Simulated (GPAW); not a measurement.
HgS

```cif
data_structure
_symmetry_space_group_name_H-M 'P 1'
_symmetry_Int_Tables_number 1
_cell_length_a 5.8517
_cell_length_b 5.8517
_cell_length_c 5.8517
_cell_angle_alpha 90.000
_cell_angle_beta 90.000
_cell_angle_gamma 90.000
_cell_volume 200.38
loop_
_atom_site_label
_atom_site_type_symbol
_atom_site_fract_x
_atom_site_fract_y
_atom_site_fract_z
_atom_site_occupancy
Hg1 Hg 0.50000 0.50000 0.00000 1
Hg2 Hg 0.00000 0.50000 0.50000 1
Hg3 Hg 0.00000 0.00000 0.00000 1
Hg4 Hg 0.50000 0.00000 0.50000 1
S1 S 0.75000 0.75000 0.25000 1
S2 S 0.25000 0.75000 0.75000 1
S3 S 0.25000 0.25000 0.25000 1
S4 S 0.75000 0.25000 0.75000 1
```

Space group F-43m; computed pressure about 2 GPa in this cell.

The calculation used GPAW 26.7.0, GPAW Kohn-Sham DFT of a periodic cell, PBEint, PAW data sets made by gpaw-setup for the functional.

The density is the valence pseudo-density of a PAW calculation; it isn't the true density close to the nuclei.

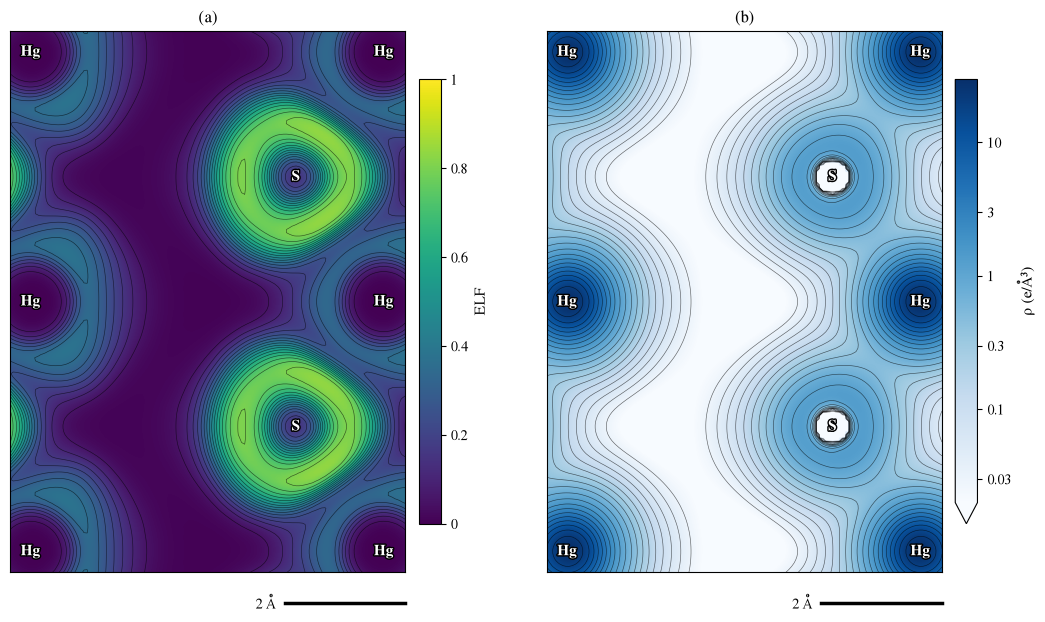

Figure 1. (a) electron localisation function; (b) valence pseudo-density on the (101) plane of the conventional cell.

Question: Interpret the plot.

Answer: Atoms in the plane: Hg and S.
Hg–S (2.53 Å): the density is about 0.47 e/Å³ at the midpoint; the ELF peaks at about 0.85 in the valence shell of S, 0.9 Å from its nucleus, and drops to about 0.25 between the two atoms.
Between the atoms the lowest density in this plane is 0.01 e/Å³.

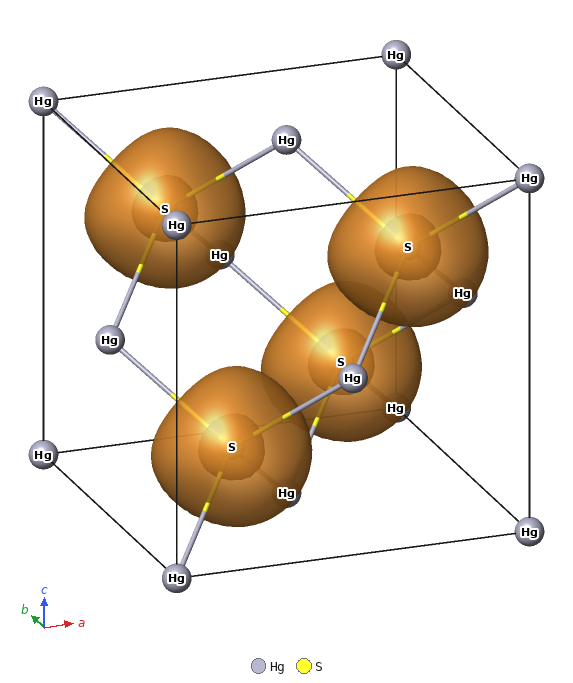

Figure 2. Isosurface of the electron localisation function at 0.6 (orange), seen at an oblique angle. Only the valence region is drawn (cores and ρ < 0.01 e/Å³ removed). Sticks mark near contacts.

Question: Describe the localisation domains.

Answer: The ELF exceeds this value in four regions wrapped around S (the valence shell of each), counted in one cell of 8 atoms. Regions shared between cells count once.

Time and hardware: the GPAW run behind this (2 atoms in its input) took 14 s (wall time) on one thread of Arm Neoverse V1. The host was shared with other jobs.
